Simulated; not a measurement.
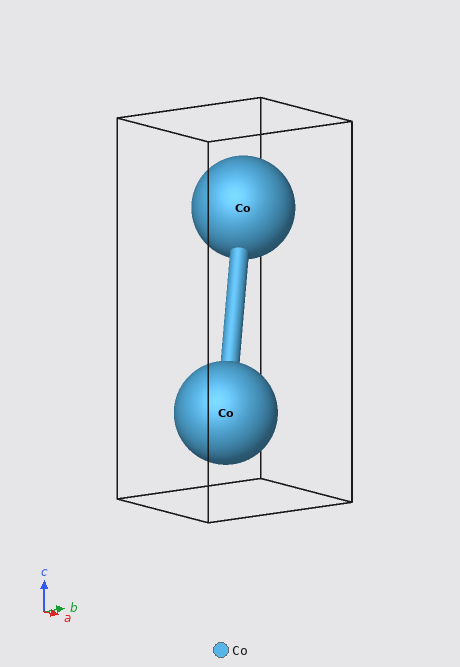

Ball-and-stick drawing of the structure, looking slightly off an axis. The wireframe shows the conventional unit cell.

Q: Count the atoms in the cell.

A: 2 (cobalt), counting shared atoms by their share.

Q: Which Bravais lattice does it have?

A: Primitive hexagonal.

Q: Space group?

A: P6_3/mmc (No. 194), with Co on 2d.

Q: Structure type?

A: Hexagonal close-packed (Mg type).

Q: What extended units do the bonds make?

A: The bonds build a three-dimensional framework.

It goes back to a structure listed in the Materials Project. The final geometry of a relaxation with DFT PBE, scalar-relativistic, plane waves, PAW is shown.

Run time: a run of the PBE cell relaxation behind this (2 atoms in its input) took 2 min on one thread of Intel Xeon 6975P-C (Granite Rapids), with a peak memory of 0.64 GiB. The host was shared, and the program was a development build.
